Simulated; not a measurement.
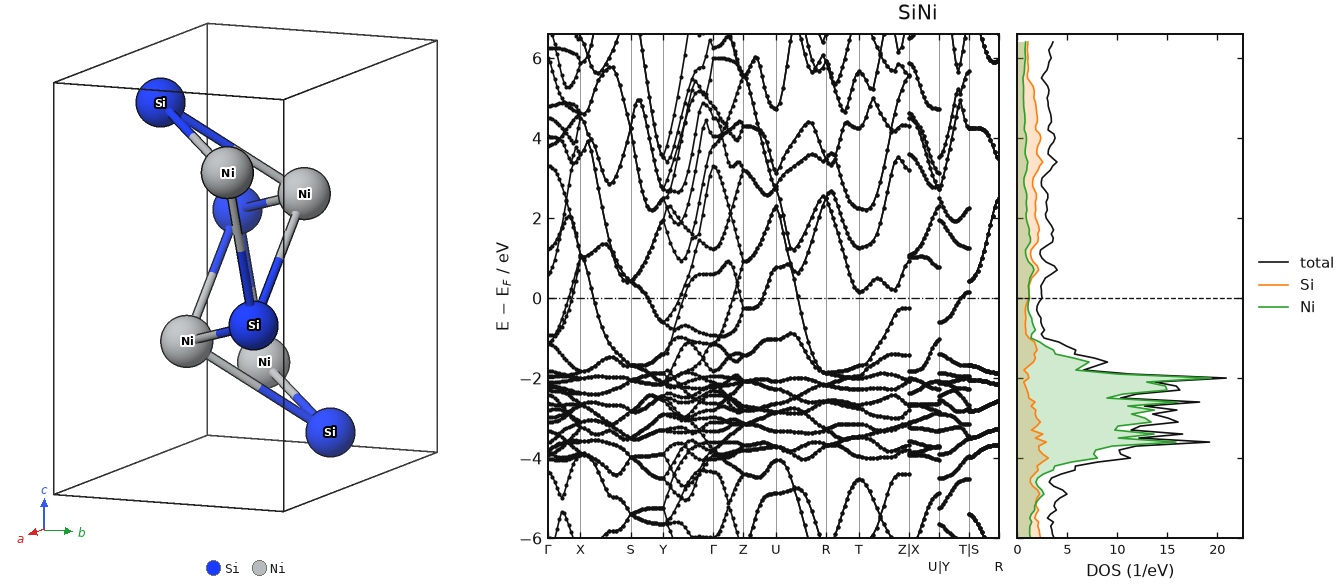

Band structure and density of states, beside the structure. Energies are counted from the Fermi level. The partial curves are projected on Löwdin-orthogonalised atomic shells.

The input:

```
crystal:
  lattice:
    - [5.1540864214, 0.0, 0.0]
    - [0.0, 3.3754899881, 0.0]
    - [0.0, 0.0, 5.6197139615]
  atoms:
    - { symbol: Si, position: [0.3212470393, 0.75, 0.0840781272] }
    - { symbol: Si, position: [0.1787529607, 0.25, 0.5840781272] }
    - { symbol: Si, position: [0.8212470393, 0.75, 0.4159218728] }
    - { symbol: Si, position: [0.6787529607, 0.25, 0.9159218728] }
    - { symbol: Ni, position: [0.0082175891, 0.25, 0.1884869317] }
    - { symbol: Ni, position: [0.4917824109, 0.75, 0.6884869317] }
    - { symbol: Ni, position: [0.5082175891, 0.25, 0.3115130683] }
    - { symbol: Ni, position: [0.9917824109, 0.75, 0.8115130683] }
basis:
  ecutwfc: 420
kpoints:
  mp_grid: { grid: [8, 10, 6] }
  band_path:
    path:
      - [[0.0, 0.0, 0.0], [0.5, 0.0, 0.0], [0.5, 0.5, 0.0], [0.0, 0.5, 0.0], [0.0, 0.0, 0.0], [0.0, 0.0, 0.5], [0.5, 0.0, 0.5], [0.5, 0.5, 0.5], [0.0, 0.5, 0.5], [0.0, 0.0, 0.5]]
      - [[0.5, 0.0, 0.0], [0.5, 0.0, 0.5]]
      - [[0.0, 0.5, 0.0], [0.0, 0.5, 0.5]]
      - [[0.5, 0.5, 0.0], [0.5, 0.5, 0.5]]
    npoints: 14
hamiltonian:
  xc: lda
scf:
  occupations: { method: gaussian, width: 0.1 }
  n_extra_bands: 20
output:
  forces: true
  stress: true
  eigenvalues: true
  populations: true
  dos: { projected: true, de: 0.02, nscf_kmesh: { grid: [12, 15, 9] } }
  bader: true
  write_density: true
  write_potential: true
  elf: true
  volumetric_format: npy
```

Launched with:
```bash
dft run input.yaml --threads 2 --pin off --max-ram 5120MiB --backend cpu --events-out ev --progress --plain --runs-dir out
```

> Is there a gap at the Fermi level?

A metal: 4 bands cross the Fermi level along this path.

> What is the density of states at the Fermi level?

The density of states at the Fermi level is about 2.3 per eV and cell (mean within 0.25 eV), or 0.29 per atom.

> Which levels at S lie nearest to the Fermi level?

At S the nearest levels lie 1.68 eV below and 0.43 eV above the Fermi level.

> On which lines of the path do bands cross the Fermi level?

Bands cross the Fermi level on Γ–X, X–S, S–Y, Y–Γ, Γ–Z, Z–U, U–R and Y–T, and not on R–T, T–Z, X–U and S–R.

The run has no spin polarisation, so a magnetic state may lie lower. The cell is at −11 GPa in this functional.

Cost: the LDA single point behind this (8 atoms in its input) needed 4.1 min of wall time on 2 threads of Intel Xeon at 2.5 GHz (Skylake/Cascade Lake), with a peak memory of 1.2 GiB. The host was shared with other jobs. The program was a development build.
